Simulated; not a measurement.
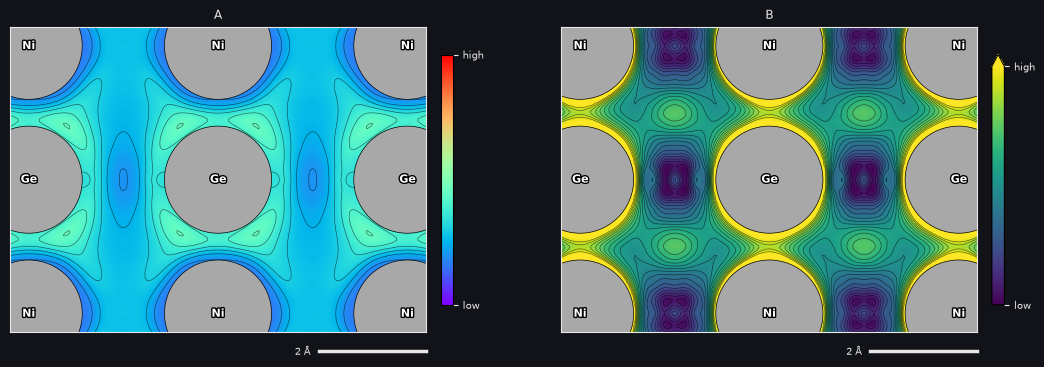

Ni3Ge: 2 fields on the (101) plane of the conventional cell, with unlabelled colour scales. Grey discs cover the atomic cores.

Space group Pm-3m; a structure from a database of computed crystals, not necessarily the ambient phase; computed pressure about 8 GPa in this cell; the program warned that a starting moment wasn't kept; spin-polarised, but the moments vanished.

All numbers below come from an electronic-structure code, Kohn-Sham DFT of a periodic cell, PBE, built-in PAW.

**Which field does each panel show? The fields are: electron localisation function and valence pseudo-density.**

Panel A: electron localisation function. Panel B: valence pseudo-density. From the grid: Ni–Ge (2.50 Å): ρ at the midpoint is about 0.36 e/Å³; the ELF is about 0.35 at the midpoint.

Cost: the PBE single point behind this (4 atoms in its input) took 30 s of wall time on 2 threads of Arm Neoverse V1, with a peak memory of 0.61 GiB. The host was shared, and the program was a development build.
